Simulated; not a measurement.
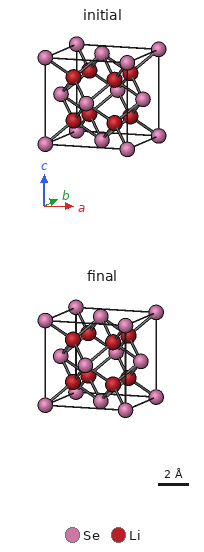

The structure of solid Li₂Se (set up in Fm-3m) before (top) and after (bottom) a relaxation, at one scale.

The picture is a ball-and-stick view of the conventional cell (4 times the calculation's cell), seen slightly off an axis. Lengths and directions refer to the drawn axes.

The run lets cell and atoms move.

The calculation used Kohn-Sham DFT of a periodic cell, PBE with D3(BJ)-ATM, built-in PAW.

Input
```yaml
crystal:
  lattice:
    - [0.0, 3.0025, 3.0025]
    - [3.0025, 0.0, 3.0025]
    - [3.0025, 3.0025, 0.0]
  atoms:
    - { symbol: Se, position: [0.0, 0.0, 0.0] }
    - { symbol: Li, position: [0.75, 0.75, 0.75] }
    - { symbol: Li, position: [0.25, 0.25, 0.25] }
hamiltonian:
  xc: pbe
  pseudopotentials: { kind: paw }
  dispersion: d3bjatm
kpoints:
  mp_grid: { grid: [8, 8, 8] }
scf:
  occupations: { method: fermi_dirac, width: 0.05 }
output:
  forces: true
  stress: true
  eigenvalues: true
relax:
  f_tol: 0.01
  max_steps: 40
  cell: { stress_tol: 0.05 }
```

Run as
```bash
dft run input.yaml --threads 2 --pin off --max-ram 5632MiB --backend cpu --events-out ev --progress --plain --runs-dir out
```

> Describe what moved and what it gained.

No atom moves by more than 0.005 Å relative to the cell. The drawn cell changes as follows: a = b = c 6.005 → 5.873 Å (−2.2 %); the volume changes by −6.4 %. Some distances before and after: Li–Se 2.600 → 2.543 Å. The space group stays Fm-3m (No. 225). The energy falls by 8.5 meV per atom in 2 accepted moves (3 points after the start). All forces vanish by symmetry, so only the cell relaxes. Pressure: −2.23 GPa at the start and 0.03 GPa at the end. The SCF was repeated once at an unchanged geometry on a basis and grid sized afresh for the cell, which shifted the energy by less than 0.05 meV per atom at most.

Time and hardware: the run behind this (3 atoms in its input) took 3.5 s of wall time on 2 threads of Arm Neoverse V2, with a peak memory of 0.32 GiB. The host was shared with other jobs. The program was a development build.
